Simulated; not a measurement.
**Single-point calculation of Al12Ga13N24 (part 2 of 2)**

Continued. System: Al12Ga13N24 (defect cell, 49 atoms in the cell). Method: DFT PBE, scalar-relativistic, plane waves, PAW, spin-polarised; cutoff 420 eV, 2×2×2 k-mesh, Gaussian smearing of 0.05 eV, collinear spins. The structure derives from a Materials Project entry.

## What the program printed, continued
```
  max |Σ_I F_I| component: 1.45e-5 eV/Å
--- Band table (eV; the first three rows and the last of 16) ---
  k-point 0 ↑: bands = ["-6.9387", "-6.2528", "-6.1138", "-5.9462", "-5.9248", "-5.9140", "-5.8619", "-5.8068", "-5.7024", "-5.6930", "-5.6780", "-5.6606", "-5.4733", "-5.4173", "-5.2993", "-5.2501", "-5.2448", "-5.1516", "-5.1067", "-5.0279", "-5.0114", "-4.9524", "-4.9048", "-4.8381", "-4.5538", "-4.4131", "-4.3606", "-4.3217", "-4.2839", "-4.2617", "-4.2471", "-4.1935", "-4.1747", "-4.1468", "-4.1207", "-4.1171", "-4.0922", "-4.0888", "-4.0882", "-4.0806",
      "-4.0748", "-4.0576", "-4.0567", "-4.0525", "-4.0395", "-4.0276", "-4.0220", "-4.0216", "-4.0119", "-4.0021", "-3.9975", "-3.9887", "-3.9809", "-3.9782", "-3.9699", "-3.9653", "-3.9482", "-3.9380", "-3.9239", "-3.9172", "-3.9043", "-3.9009", "-3.8900", "-3.8746", "-3.8588", "-3.8548", "-3.8472", "-3.8223", "-3.8109", "-3.7822", "-3.7604", "-3.7140", "-3.5317", "-3.5161", "-3.4888", "-3.4475", "-3.3716", "-3.2847", "-3.2692", "-3.1949",
      "-3.1326", "-3.0589", "-2.7788", "-2.6743", "-2.6732", "-2.5760", "-2.5101", "-2.3255", "-2.3186", "1.8058", "2.2107", "2.2512", "2.6394", "2.8620", "3.0686", "3.0889", "3.4749", "3.5681", "3.6703", "3.7329", "3.8869", "3.9255", "3.9957", "4.0213", "4.1930", "4.2484", "4.2818", "4.4507", "4.5280", "4.5794", "4.6613", "4.7255", "4.9029", "5.0025", "5.2224", "5.3460", "5.3669", "5.7941", "5.9613", "6.0730",
      "6.2134", "6.2672", "6.3180", "6.3374", "6.4231", "6.5663", "6.5694", "6.6841", "6.7669", "6.7749", "6.8586", "6.9235", "6.9799", "6.9972", "7.0446", "7.0508", "7.0563", "7.1521", "7.1769", "7.1859", "7.1883", "7.2046", "7.2683", "7.3019", "7.3268", "7.3890", "7.4823", "7.5056", "7.6346", "7.7491", "7.7784", "7.9520", "7.9594", "8.0870", "8.1067", "8.2654", "8.2908", "8.3377", "8.8456", "8.9382",
      "8.9609", "9.8567", "11.7339", "12.2070", "13.1100", "13.4886", "13.8798", "13.9833", "14.0346", "14.1874", "14.2948", "14.3947", "14.4341", "14.6955", "14.8855", "14.9693", "15.0530", "15.1621", "15.2072", "15.3217", "15.5637"]
  k-point 1 ↑: bands = ["-6.7969", "-6.6036", "-6.0582", "-5.9715", "-5.8853", "-5.8146", "-5.7859", "-5.7596", "-5.7383", "-5.7343", "-5.6802", "-5.6704", "-5.4839", "-5.4000", "-5.3842", "-5.2345", "-5.1919", "-5.1076", "-5.0797", "-5.0063", "-4.9915", "-4.9575", "-4.9192", "-4.8951", "-4.5538", "-4.4122", "-4.3601", "-4.3168", "-4.2790", "-4.2591", "-4.2413", "-4.2034", "-4.1713", "-4.1388", "-4.1375", "-4.1144", "-4.1060", "-4.1003", "-4.0830", "-4.0818",
      "-4.0705", "-4.0685", "-4.0620", "-4.0519", "-4.0514", "-4.0402", "-4.0296", "-4.0214", "-4.0199", "-3.9998", "-3.9914", "-3.9882", "-3.9816", "-3.9783", "-3.9592", "-3.9556", "-3.9523", "-3.9397", "-3.9222", "-3.9185", "-3.9028", "-3.9000", "-3.8876", "-3.8796", "-3.8740", "-3.8629", "-3.8618", "-3.8218", "-3.7988", "-3.7012", "-3.6733", "-3.6003", "-3.5748", "-3.5619", "-3.4907", "-3.4506", "-3.3993", "-3.2832", "-3.2806", "-3.0477",
      "-3.0385", "-2.9991", "-2.9682", "-2.9086", "-2.7934", "-2.4853", "-2.4680", "-2.3981", "-2.3428", "1.8878", "2.6039", "2.7637", "2.8944", "2.9749", "2.9939", "3.0223", "3.0845", "3.2791", "3.5447", "3.5794", "3.6846", "3.7476", "3.8321", "4.0481", "4.1673", "4.1754", "4.1829", "4.3345", "4.3815", "4.6678", "4.7342", "5.0322", "5.0444", "5.0842", "5.1481", "5.3645", "5.3969", "5.4640", "5.6139", "6.0078",
      "6.3983", "6.4452", "6.5232", "6.5584", "6.5802", "6.6997", "6.7300", "6.7369", "6.8425", "6.8839", "6.8911", "6.9133", "6.9375", "6.9833", "7.0105", "7.1123", "7.1200", "7.1775", "7.1839", "7.2059", "7.2060", "7.2498", "7.3016", "7.3330", "7.3489", "7.3676", "7.4056", "7.4114", "7.5393", "7.7110", "7.7401", "7.8531", "7.8804", "7.9106", "7.9851", "8.1010", "8.3828", "8.5816", "8.6951", "8.7897",
      "8.8049", "9.9316", "11.6991", "13.1226", "13.2822", "13.3572", "13.7475", "14.0656", "14.2923", "14.4268", "14.4451", "14.4771", "14.5365", "14.6098", "14.6167", "14.6878", "14.7957", "14.9716", "15.0472", "15.3048", "15.3358"]
  k-point 2 ↑: bands = ["-6.6016", "-6.4674", "-6.1927", "-6.1523", "-5.9477", "-5.8737", "-5.7765", "-5.7590", "-5.7344", "-5.7008", "-5.6942", "-5.6730", "-5.4799", "-5.4489", "-5.3848", "-5.3350", "-5.1896", "-5.1105", "-5.0741", "-5.0192", "-4.9841", "-4.9705", "-4.9081", "-4.8452", "-4.5577", "-4.4094", "-4.3542", "-4.3225", "-4.2951", "-4.2648", "-4.2531", "-4.1986", "-4.1670", "-4.1514", "-4.1276", "-4.1135", "-4.1017", "-4.0884", "-4.0860", "-4.0776",
      "-4.0704", "-4.0689", "-4.0633", "-4.0577", "-4.0500", "-4.0457", "-4.0386", "-4.0251", "-4.0226", "-4.0163", "-3.9991", "-3.9908", "-3.9829", "-3.9790", "-3.9629", "-3.9607", "-3.9483", "-3.9422", "-3.9334", "-3.9231", "-3.8969", "-3.8916", "-3.8829", "-3.8796", "-3.8719", "-3.8673", "-3.8544", "-3.8281", "-3.7995", "-3.7410", "-3.6553", "-3.6040", "-3.5867", "-3.5113", "-3.4798", "-3.4587", "-3.3660", "-3.3515", "-3.2846", "-3.1508",
      "-3.0752", "-2.8866", "-2.7702", "-2.6798", "-2.6287", "-2.5735", "-2.4755", "-2.3990", "-2.3757", "1.9496", "2.5850", "2.6457", "2.7474", "2.9099", "3.0876", "3.1427", "3.1980", "3.2765", "3.3763", "3.4921", "3.6014", "3.6567", "3.8664", "3.9246", "4.0318", "4.1245", "4.1700", "4.3565", "4.4724", "4.9209", "5.0107", "5.1167", "5.1880", "5.3342", "5.3815", "5.4487", "5.5632", "5.6931", "5.8011", "5.8157",
      "5.9513", "6.0095", "6.0952", "6.2372", "6.3986", "6.4383", "6.4463", "6.4984", "6.5247", "6.5610", "6.5927", "6.6811", "6.7381", "6.8207", "6.8412", "6.9281", "7.0974", "7.1415", "7.2251", "7.3348", "7.3746", "7.4425", "7.4877", "7.5333", "7.5466", "7.7093", "7.7487", "7.7578", "7.8360", "7.8709", "7.9125", "7.9414", "8.0352", "8.1586", "8.1747", "8.2970", "8.3405", "8.4870", "8.5268", "8.5924",
      "8.6663", "9.9355", "11.8809", "13.0001", "13.4127", "13.8366", "13.9416", "14.0656", "14.2055", "14.3689", "14.4594", "14.6348", "14.6986", "14.8598", "14.8882", "15.0298", "15.0499", "15.1677", "15.2593", "15.3259", "15.3617"]
  k-point 7 ↓: bands = ["-6.4620", "-6.2732", "-6.1614", "-6.0974", "-6.0754", "-5.9270", "-5.9120", "-5.8305", "-5.7579", "-5.7294", "-5.6605", "-5.6437", "-5.5643", "-5.4658", "-5.2786", "-5.2550", "-5.2123", "-5.1661", "-5.1464", "-5.0757", "-5.0478", "-4.8501", "-4.8060", "-4.7977", "-4.5552", "-4.4028", "-4.3466", "-4.3146", "-4.2832", "-4.2570", "-4.2508", "-4.2021", "-4.1746", "-4.1521", "-4.1146", "-4.1034", "-4.0954", "-4.0930", "-4.0845", "-4.0783",
      "-4.0734", "-4.0535", "-4.0491", "-4.0360", "-4.0282", "-4.0245", "-4.0203", "-4.0193", "-4.0059", "-3.9978", "-3.9892", "-3.9855", "-3.9783", "-3.9755", "-3.9568", "-3.9526", "-3.9431", "-3.9374", "-3.9302", "-3.9225", "-3.9044", "-3.8970", "-3.8952", "-3.8765", "-3.8736", "-3.8563", "-3.8401", "-3.8339", "-3.8029", "-3.7976", "-3.7770", "-3.7599", "-3.7019", "-3.5189", "-3.4463", "-3.4037", "-3.3339", "-3.3204", "-3.3149", "-3.1693",
      "-2.8814", "-2.7698", "-2.7315", "-2.6556", "-2.5412", "-2.5300", "-2.5072", "-2.2588", "-2.2481", "2.0893", "2.4446", "2.6183", "2.7301", "2.8445", "2.9076", "3.0722", "3.2701", "3.3522", "3.6165", "3.6618", "3.7485", "3.8150", "4.0794", "4.1759", "4.2637", "4.3964", "4.4374", "4.5444", "4.5532", "4.6610", "4.8156", "4.8985", "4.9408", "4.9750", "5.0491", "5.1072", "5.1282", "5.3353", "5.3715", "5.3720",
      "5.4535", "5.4667", "5.9592", "6.3102", "6.3138", "6.5119", "6.5536", "6.6875", "6.7295", "6.7571", "6.8043", "6.8885", "6.9498", "6.9751", "7.0187", "7.0816", "7.1613", "7.2152", "7.2299", "7.3784", "7.3958", "7.5146", "7.6061", "7.6759", "7.7220", "7.7562", "7.8784", "7.8964", "7.9104", "7.9740", "8.0603", "8.0644", "8.1469", "8.1562", "8.1762", "8.2088", "8.3008", "8.3710", "8.6832", "8.8098",
      "8.8158", "10.4830", "12.2243", "12.9799", "13.6692", "13.8859", "14.0429", "14.1299", "14.3544", "14.5326", "14.5665", "14.6817", "14.8051", "14.8102", "14.9212", "15.0287", "15.0663", "15.3158", "15.3350", "15.3654", "15.5040"]
--- Löwdin populations: 49 sites ---
  site symbol       q [e]    m [muB]
     0     Al      1.8785     0.0004
     1     Al      1.8785     0.0004
     2     Al      1.8779    -0.0004
     3     Al      1.8734     0.0032
     4     Al      1.8723     0.0045
     5     Al      1.8524     0.0005
     6     Al      1.8707     0.0000
     7     Al      1.8671     0.0012
     8     Al      1.8524     0.0006
     9     Al      1.8723     0.0045
    10     Al      1.8779    -0.0004
    11     Al      1.8733     0.0032
    12     Ga     12.2338     0.0007
    13     Ga     12.2319     0.0008
    14     Ga     12.2251     0.0031
    15     Ga     12.4108     0.1030
    16     Ga     12.2592    -0.0014
    17     Ga     12.2339     0.0036
    18     Ga     12.4112     0.1028
    19     Ga     12.2251     0.0031
    20     Ga     12.2339     0.0007
    21     Ga     12.2319     0.0008
    22     Ga     12.2384     0.0003
    23     Ga     12.2383     0.0003
    24      N      5.9639     0.0004
    25      N      5.9527     0.0003
    26      N      5.9692     0.0037
    27      N      5.9516     0.0489
    28      N      5.9095    -0.0021
    29      N      5.9405    -0.0007
    30      N      5.9516     0.0487
    31      N      5.9691     0.0037
    32      N      5.9638     0.0004
    33      N      5.9527     0.0003
    34      N      5.9567     0.0008
    35      N      5.9567     0.0008
    36      N      5.8231     0.0008
    37      N      5.8232     0.0008
    38      N      5.8282     0.0030
    39      N      5.8107     0.0161
    40      N      5.8150     0.0249
    41      N      5.8385     0.0038
    42      N      5.8139     0.0291
    43      N      5.8608     0.0041
    44      N      5.8385     0.0038
    45      N      5.8150     0.0248
    46      N      5.8282     0.0030
    47      N      5.8107     0.0162
    48     Ga     12.7139     0.0494
  spilling = 0.004068 (of n_electrons = 325.000000)
--- Band densities, each state counted as filled ---
  window                                       electrons  max residual (eV)  cut levels
  e_range: [-0.25, 0.25]             0.875000 + 1.000000             9.4e-5           0
  e_range: [-1.2, 0]                 0.875000 + 0.250000             3.8e-6           0
  e_range: [0, 1.2]                  1.250000 + 1.875000             1.2e-6           0
  e_range: [-2.16, -1.41]            1.000000 + 1.000000             4.5e-6           0
```

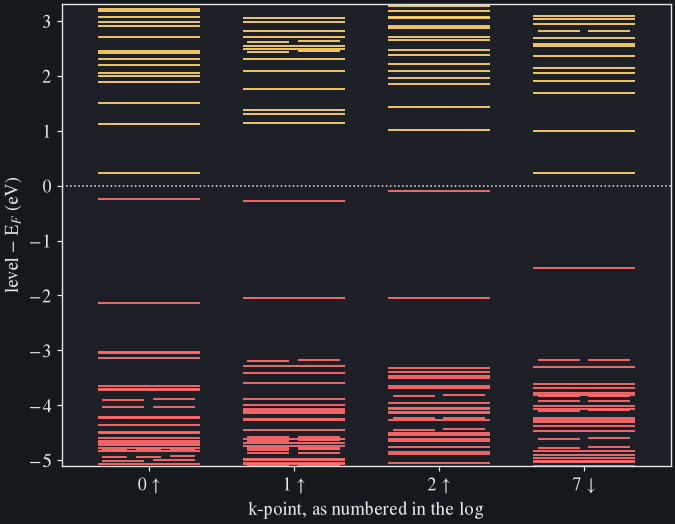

Kohn–Sham levels near the Fermi level (dotted) at the few k-points that the log prints; levels within 0.02 eV of each other stand side by side. The system is metallic on the full mesh.

## Results in brief

| quantity | value |
| --- | --- |
| outcome | converged |
| electrons treated | 325 |
| free energy | −64879.3959 eV |
| Fermi energy | 11.985 eV |
| gap on the k-point mesh | none (metallic) |
| net moment of the cell | 0.53 μB |
| integrated absolute moment | 0.59 μB |
| largest force (length of the vector) | 0.016 eV/Å |
| wall time | 2.4 min (CPU time 9.4 min) |
| peak memory | 3 GiB |

## Remarks

Notes on the run: no lower state was ruled out.

Hardware used: 4 threads of Arm Neoverse V1. The host was shared with other jobs. The program was a development build.
